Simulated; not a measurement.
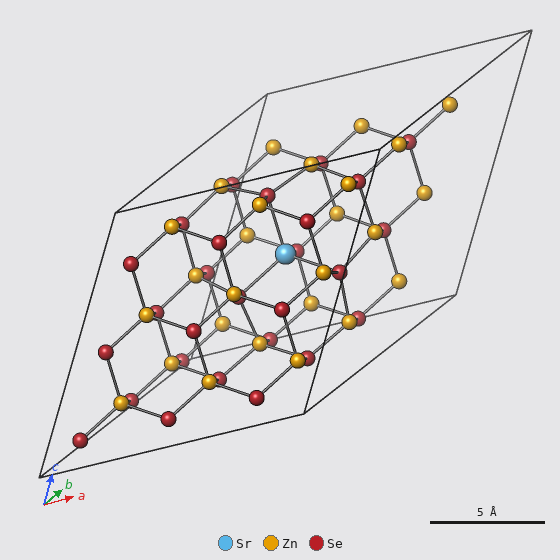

This ball-and-stick model is shown from a general direction. Thin lines show the supercell, with boundary atoms drawn in all their periodic places. The host is ZnSe, in a cell of 54 sites, and the cell is neutral.

Which defect is modelled here, and what are its neighbours?

Strontium on a zinc site (a substitutional impurity). It is bonded to four Se in a tetrahedral arrangement at about 2.8 Å.

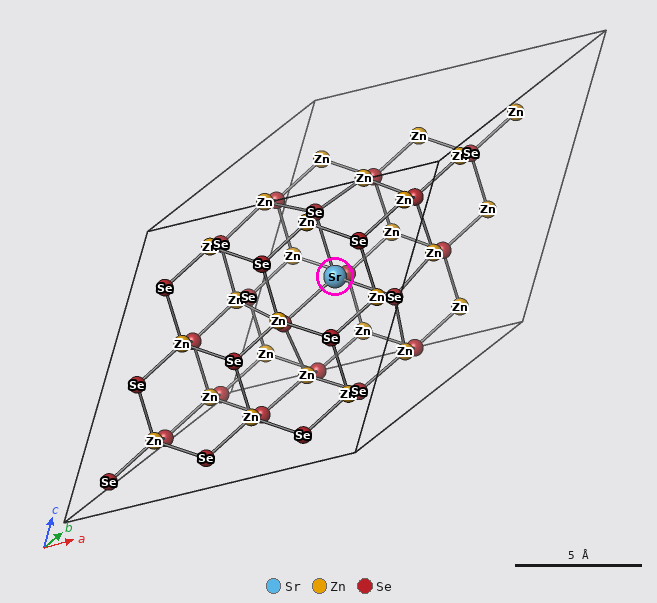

The same cell with a ring at the defect's site.

The atoms were relaxed in the host's cell with DFT PBE, scalar-relativistic, plane waves, PAW.

Cost: the PBE relaxation behind this (54 atoms in its input) took 3.3 min of wall time on 8 threads of Arm Neoverse V1, with a peak memory of 7.5 GiB. The machine was shared, and the program was a development build.
